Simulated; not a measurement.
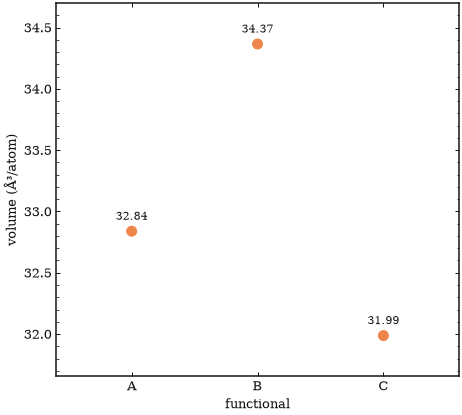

The picture above shows the volume by functional for BiTe, space group Fm-3m (No. 225). The labels are replaced by letters. In alphabetical order the cases are: LDA; PBE; PBE+D3(BJ).

Structure:
```xyz
2
Lattice="0.0000 3.2350 3.2350 3.2350 0.0000 3.2350 3.2350 3.2350 0.0000" Properties=species:S:1:pos:R:3 pbc="T T T"
Bi    0.0000    0.0000    0.0000
Te    3.2350    3.2350    3.2350
```

Calculation: volume and cell lengths of one structure relaxed by several density functionals; plane waves with PAW datasets, Γ-centred k mesh. All runs: no spin polarisation.

occupations Gaussian; smearing width 0.1 eV.

The space group named is that of the starting cell.

### Which letter stands for which functional?

A: PBE+D3(BJ) (32.8 Å³/atom); B: PBE (34.4 Å³/atom); C: LDA (32.0 Å³/atom).

Timing: 3 of the runs behind this (inputs of 2 atoms) needed 4.2 to 11 s of wall time each, on 1 to 2 threads of AMD EPYC 9R45 (Zen 5), where recorded. Some hosts were shared, and the program was a development build.
